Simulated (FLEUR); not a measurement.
## Energy of LaMg along an even scaling of the cell

System: LaMg (2 atoms in the cell).
Method: Kohn-Sham DFT of a periodic cell, PBE, all-electron, no spin polarisation (FLEUR MaX-R8.1 (later development tree)).

The 7 runs differ only in the geometry, by an even scaling of the cell at fixed fractional positions. The structure derives from an entry of the Crystallography Open Database.

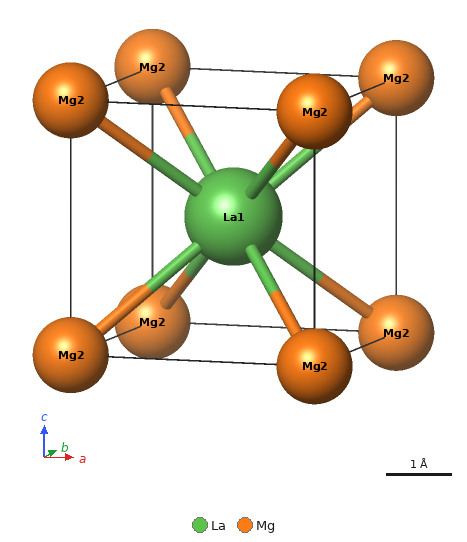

Figure 1. The structure of run 4 (ball-and-stick view of the cell of the calculation, seen slightly off an axis; atoms are numbered from 1 in the order of the input).

**Input of run 4**
```
<?xml version="1.0" encoding="UTF-8" standalone="no"?>
<fleurInput fleurInputVersion="0.39">
   <comment>
      LaMg                                                                                                
   </comment>
   <calculationSetup>
      <cutoffs Kmax="3.8" Gmax="11.8" GmaxXC="11.8" numbands="0"/>
      <scfLoop itmax="60" minDistance="0.00001" maxIterBroyd="15" imix="Anderson" alpha="0.05" precondParam="0.0" spinf="2.0" sdNocoIR="T"/>
      <coreElectrons ctail="T" frcor="F" kcrel="0" coretail_lmax="0"/>
      <xcFunctional name="pbe" relativisticCorrections="F"/>
      <magnetism jspins="1"/>
      <soc l_soc="F" theta="0.0" phi="0.0" spav="F"/>
      <expertModes spex="0" secvar="F"/>
      <geometryOptimization l_f="T" forcealpha="1.0" forcemix="BFGS" epsdisp="0.0005" epsforce="0.0002"/>
      <ldaU l_linMix="F" mixParam="0.05" spinf="1.0"/>
   </calculationSetup>
   <cell>
      <bzIntegration valenceElectrons="21.0" mode="hist" fermiSmearingEnergy="0.00183747">
         <kPointListSelection listName="default-1"/>
         <!-- k-points included here -->
         <xi:include xmlns:xi="http://www.w3.org/2001/XInclude" href="kpts.xml"> </xi:include>
      </bzIntegration>
      <!-- symmetry operations included here -->
      <xi:include xmlns:xi="http://www.w3.org/2001/XInclude" href="sym.xml"> </xi:include>
      <bulkLattice scale="1.0">
         <bravaisMatrix>
            <row-1>    7.4927640840389991     0.0000000000000000     0.0000000000000000</row-1>
            <row-2>    0.0000000000000000     7.4927640840389991     0.0000000000000000</row-2>
            <row-3>    0.0000000000000000     0.0000000000000000     7.4927640840389991</row-3>
         </bravaisMatrix>
      </bulkLattice>
   </cell>
   <atomSpecies>
      <species name="Lanthanum (La)" element="La" atomicNumber="57">
         <mtSphere radius="2.66" gridPoints="879" logIncrement="0.015"/>
         <atomicCutoffs lmax="11" lnonsphr="8"/>
         <electronConfig flipSpins="F">
            <coreConfig>(1s1/2) (2s1/2) (2p1/2) (2p3/2) (3s1/2) (3p1/2) (3p3/2) (4s1/2) (3d3/2) (3d5/2) (4p1/2) (4p3/2) (4d3/2) (4d5/2)</coreConfig>
            <valenceConfig>(5s1/2) (5p1/2) (5p3/2) (6s1/2) (5d3/2) (5d5/2)</valenceConfig>
            <stateOccupation state="(5d3/2)" spinUp="0.200000" spinDown="0.200000"/>
            <stateOccupation state="(5d5/2)" spinUp="0.300000" spinDown="0.300000"/>
         </electronConfig>
         <energyParameters s="6" p="5" d="5" f="4"/>
         <lo type="SCLO" l="0" n="5" eDeriv="0"/>
         <lo type="HELO" l="1" n="6" eDeriv="0"/>
         <lo type="HELO" l="1" n="6" eDeriv="1"/>
         <lo type="SCLO" l="2" n="5" eDeriv="2"/>
         <lo type="SCLO" l="3" n="4" eDeriv="2"/>
      </species>
      <species name="Magnesium (Mg)" element="Mg" atomicNumber="12">
         <mtSphere radius="2.66" gridPoints="879" logIncrement="0.013"/>
         <atomicCutoffs lmax="11" lnonsphr="8"/>
         <electronConfig flipSpins="F">
            <coreConfig>(1s1/2)</coreConfig>
            <valenceConfig>(2s1/2) (2p1/2) (2p3/2) (3s1/2)</valenceConfig>
         </electronConfig>
         <energyParameters s="3" p="2" d="3" f="4"/>
         <lo type="SCLO" l="0" n="2" eDeriv="0"/>
         <lo type="HELO" l="1" n="3" eDeriv="0"/>
         <lo type="HELO" l="1" n="3" eDeriv="1"/>
         <lo type="SCLO" l="2" n="3" eDeriv="2"/>
         <lo type="SCLO" l="3" n="4" eDeriv="2"/>
      </species>
   </atomSpecies>
   <atomGroups>
      <atomGroup species="Lanthanum (La)">
         <relPos label="                   1">1.000/2.000 1.000/2.000 1.000/2.000</relPos>
         <force calculate="T" relaxXYZ="TTT"/>
      </atomGroup>
      <atomGroup species="Magnesium (Mg)">
         <relPos label="                   2">.0000000000 .0000000000 .0000000000</relPos>
         <force calculate="T" relaxXYZ="TTT"/>
      </atomGroup>
   </atomGroups>
   <output dos="F" band="F" slice="F">
      <checks vchk="F" cdinf="F"/>
      <bandDOS minEnergy="-.5*Htr" maxEnergy="0.5*Htr" sigma="0.015" storeEVData="T"/>
      <vacuumDOS vacdos="F" integ="F" star="F" nstars="0" locx1="0.0" locy1="0.0" locx2="0.0" locy2="0.0" nstm="0" tworkf="0.0"/>
      <unfoldingBand unfoldBand="F" supercellX="1" supercellY="1" supercellZ="1"/>
      <plotting iplot="0" polar="F">
         <plot TwoD="T" vec1="  1.0  0.0  0.0" vec2="  0.0  1.0  0.0" vec3="  0.0  0.0  1.0" zero="  0.0  0.0  0.0" file="plot"/>
      </plotting>
      <chargeDensitySlicing numkpt="0" minEigenval="0.0" maxEigenval="0.0" nnne="0" pallst="F"/>
      <specialOutput eonly="F"/>
      <moessbauerParams electricFieldGradient="T" isomerShift="T" coreHyperfine="T" valenceHyperfine="T"/>
      <magneticCircularDichroism mcd="F" energyLo="-10.0" energyUp="0.0"/>
   </output>
  <!-- We include the file relax.xml here to enable relaxations (see documentation) -->
  <xi:include xmlns:xi="http://www.w3.org/2001/XInclude" href="relax.xml"> <xi:fallback/> </xi:include>
</fleurInput>
```

Command:
```bash
inpgen -f crystal.txt -profile fastHighL; fleur_MPI
```

Lattice vectors (Å) and fractional positions of run 4:
```
   3.965000    0.000000    0.000000
   0.000000    3.965000    0.000000
   0.000000    0.000000    3.965000
La  0.500000  0.500000  0.500000
Mg  0.000000  0.000000  0.000000
```

Run 3 has the same physical settings and fractional positions; its lattice vectors (Å) are:
```
   3.938388    0.000000    0.000000
   0.000000    3.938388    0.000000
   0.000000    0.000000    3.938388
```

**Results, with one run withheld**

| run | volume per atom (Å³) | free energy per atom, from the lowest run given (meV) |
| --- | --- | --- |
| 1 | 29.297 | 16.46 |
| 2 | 29.921 | 7.81 |
| 3 | 30.544 | ? |
| 4 | 31.167 | 0.00 |
| 5 | 31.791 | 0.31 |
| 6 | 32.414 | 3.10 |
| 7 | 33.037 | 8.15 |

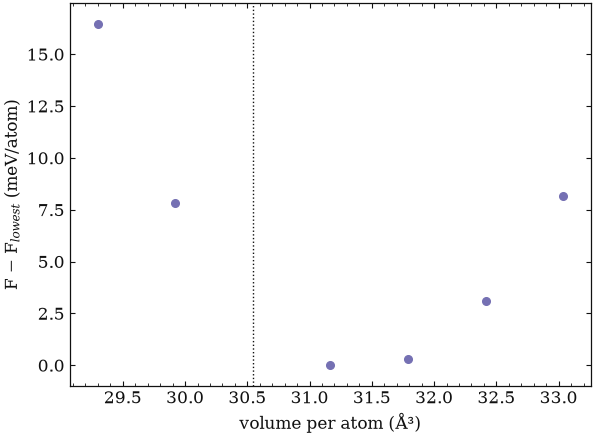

Figure 2. Free energy per atom of the runs given; the dotted line marks run 3.

Estimate the energy of run 3 from the others.

A cubic polynomial in V^(−2/3) (the Birch–Murnaghan form), fitted to the 6 runs given, misses them by at most 0.01 meV per atom. With x = V^(−2/3) − 0.10085 Å⁻², it reads F = −0.075896 + 573.68 x + 7.4063e+05 x² − 1.7496e+06 x³ (meV per atom). At run 3 it gives 2.42 meV per atom, and the run itself gives 2.42. The fit has its minimum at 31.404 Å³ per atom, where V d²F/dV² gives 34 GPa: the bulk modulus at this level, since symmetry fixes the shape and the positions.

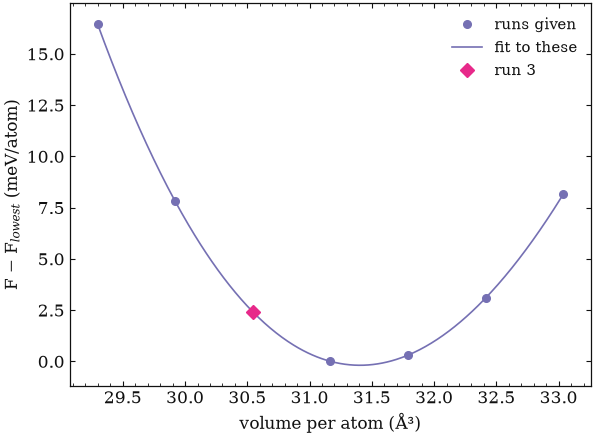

Figure 3. The fit and the withheld run.

**Output (run 3)**
```
Welcome to FLEUR        (www.flapw.de)
      MaX-Release 8.1          (www.max-centre.eu)

 ========== k-point set info ==========
 Selected k-point list: default-1
 k-point list type: mesh
 7 x 7 x 7
 Number of k points: 20

 ------------Calculation Setup---------------------------
 Number of MPI-tasks      :            1
 Number of PE/node        :            1
 Number of OMP-threads    :            1
 Most efficient MPI parallelization for:
           1           2           4           5          10          20
 Additional eigenvalue parallelization possible
 Number of basis functions:          462
 Approximate size of matrices (H+S) per k-point:         0.003 GB
 --------------------------------------------------------

 Iteration:     1   Distance:       3.20675854 me/bohr^3

 Iteration:     2   Distance:       3.02099208 me/bohr^3

 Iteration:     3   Distance:       1.27757916 me/bohr^3

 Iteration:     4   Distance:       0.57580813 me/bohr^3

 Iteration:     5   Distance:       0.25587999 me/bohr^3

 Iteration:     6   Distance:       0.05344563 me/bohr^3

 Iteration:     7   Distance:       0.05290736 me/bohr^3

 Iteration:     8   Distance:       0.00591913 me/bohr^3

 Iteration:     9   Distance:       0.00363366 me/bohr^3

 Iteration:    10   Distance:       0.00132670 me/bohr^3

 Iteration:    11   Distance:       0.00021422 me/bohr^3

 Iteration:    12   Distance:       0.00021424 me/bohr^3

 Iteration:    13   Distance:       0.00002762 me/bohr^3

 Iteration:    14   Distance:       0.00000235 me/bohr^3

 ********************************************************************
 Run finished successfully
 Stop message:
   all done
 ********************************************************************
```

Wall times with 2 atoms in the input: PBE equation of state (6 runs), 27 to 33 s each; PBE single point, 44 s. They ran on one thread of Arm Neoverse V1. Each time covers all that its run computed. The hosts were shared with other jobs, which can slow a run.
